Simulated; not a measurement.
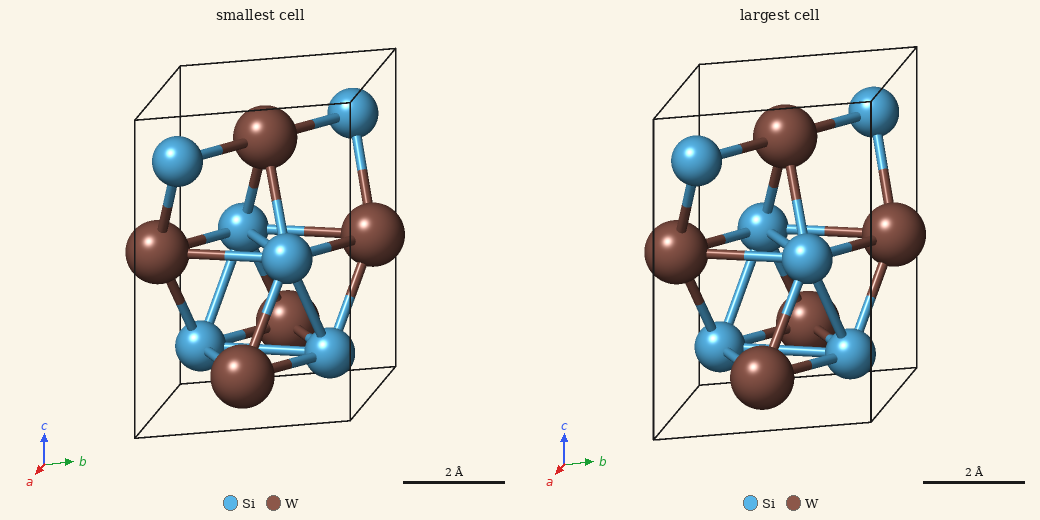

Si₂W, space group P6₂22 (No. 180), relaxed (cell and atoms, zero pressure) with four choices of dispersion term on top of PBEsol; the smallest and the largest of the relaxed conventional cells are drawn to one scale (sticks follow a distance rule). The start was a structure listed in the Materials Project. Other forms of this composition are known.

Alike in all runs: unnamed code; functional PBEsol; potentials built-in PAW; cutoff 420 eV; k mesh 7 × 7 × 4 on the run's cell of 9 atoms; occupations fermi-dirac, width 0.05 eV; no spin polarisation; no spin-orbit coupling.

```tsv
level	volume (Å³/atom)	a (Å)	c (Å)	gap (eV)
D3(BJ)-ATM	13.00	4.539	6.558	0.23
none	13.31	4.577	6.602	0.23
D3(BJ)	?	?	?	?
D4	13.10	4.552	6.572	0.23
```

Fill in the row of D3(BJ).

Answer. Volume 12.93 Å³/atom; a 4.530 Å; c 6.548 Å; gap 0.23 eV. That is the smallest volume of all.

Order the levels by the relaxed volume, smallest first.

Answer. D3(BJ) (12.93 Å³/atom), D3(BJ)-ATM (13.00 Å³/atom), D4 (13.10 Å³/atom), none (13.31 Å³/atom). Rows within a few tenths of a per cent can't be told apart.

Gaps are the least found among the computed k-points; where the band edges lie elsewhere, the true gap is smaller, at times by an eV.

Caveat: the plane-wave basis is chosen anew once the cell has moved, so the energies of steps on either side of that aren't comparable; spin-orbit coupling is left out, which shifts the gaps of compounds of heavy elements; semilocal functionals give gaps below the measured ones; gaps of a few tenths of an eV or less are fragile: at this level of theory the bands may already be inverted off the mesh, while measured gaps, where the compound is known, are often wider than semilocal functionals give.

Cost: 4 timed runs behind this (inputs of 9 atoms) took 19 to 21 s of wall time each, on 4 threads of Arm Neoverse V1. Of these: PBEsol cell relaxation, 19 s; PBEsol+D4 cell relaxation, 20 s; PBEsol+D3(BJ) cell relaxation, 21 s. Launch command: `dft run input.yaml --threads 4 --pin off --max-ram 11264MiB --backend cpu --events-out ev --progress --plain --runs-dir out`. The times give a sense of scale, and aren't a controlled comparison. The hosts were shared with other jobs. The program was a development build.
